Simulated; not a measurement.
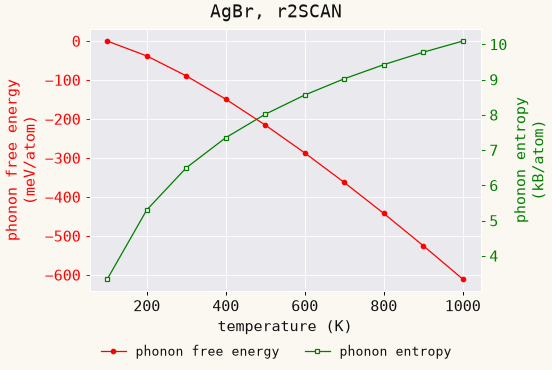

How it was computed, with an electronic-structure code: plane-wave density functional theory, PAW datasets, Gaussian smearing 0.05 eV: harmonic lattice thermodynamics at fixed volume from displacements in the supercell given; kB is Boltzmann's constant. Level: r2SCAN, no spin polarisation.

- PAW set: soft_2
- wave cutoff: 500 eV
- symmetry use: detected
- k mesh of unit cell: 8×8×8
- supercell: (2, 2, 2)

Cell as given: a = 4.090 Å, b = 4.090 Å, c = 4.090 Å, α = 60.00°, β = 60.00°, γ = 60.00°; 2 atoms.

**Figure.** Phonon free energy and phonon entropy against temperature for AgBr, space group Fm-3m (No. 225).

The phonon free energy falls from 0 meV/atom at temperature 100 K to −611 meV/atom at 1000 K. The phonon entropy rises from 3.340 kB/atom at temperature 100 K to 10.092 kB/atom at 1000 K. The zero point phonon energy is 13.6 meV/atom.

Timing: the r2SCAN phonon run behind this needed 77 s on 4 threads of Arm Neoverse V2, with a peak memory of 2.9 GiB. The host was shared, so the time is rough. The program was a development build.
